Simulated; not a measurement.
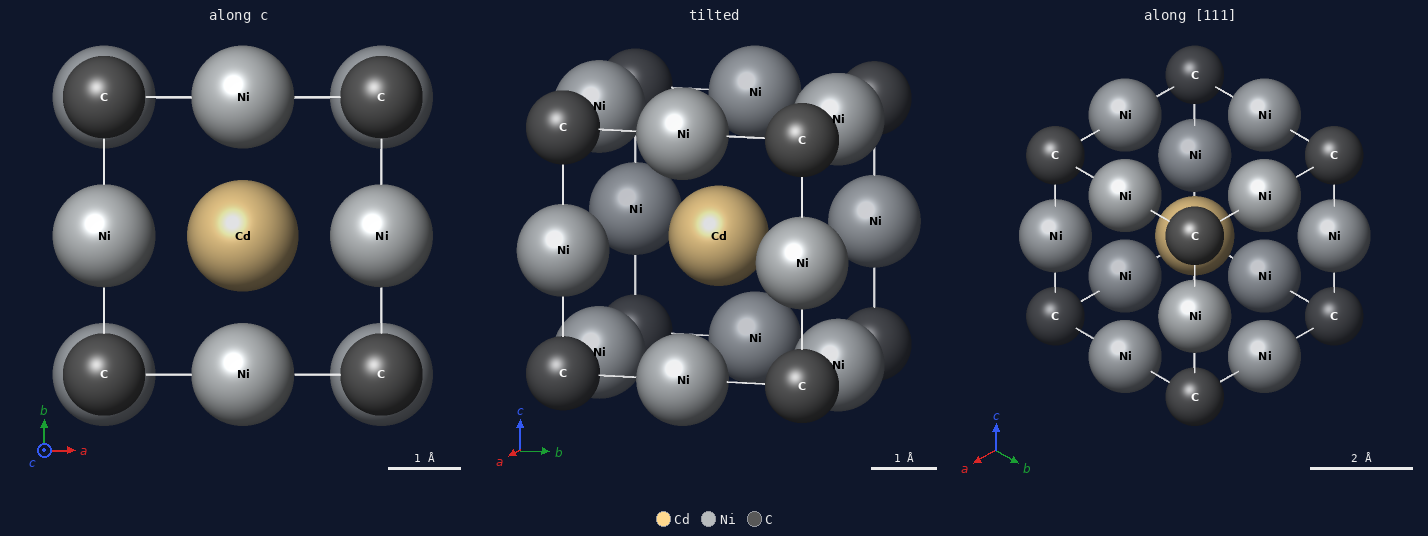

This spheres-only model is shown along the c axis, slightly off an axis and along [111]. The outline marks the conventional unit cell.

What ratio of elements does the structure have?

Answer. CdNi₃C. The cell holds 1 Cd, 3 Ni, 1 C, counting shared atoms by their share.

To which lattice type does it belong?

Answer. Primitive cubic.

Which space group does it belong to?

Answer. Pm-3m (No. 221), with Cd on 1b, Ni on 3d and C on 1a.

Which textbook structure type do you recognise?

Answer. Cubic antiperovskite.

Starting structure: a structure listed in the Materials Project. The cell was then strained or its atoms displaced on purpose. It was run through an electronic-structure code as a DFT input.

Time and hardware: the PBE single point behind this (5 atoms in its input) took 4.9 s of wall time on one thread of Intel Xeon 6975P-C (Granite Rapids), with a peak memory of 0.54 GiB. The host was shared, and the program was a development build.
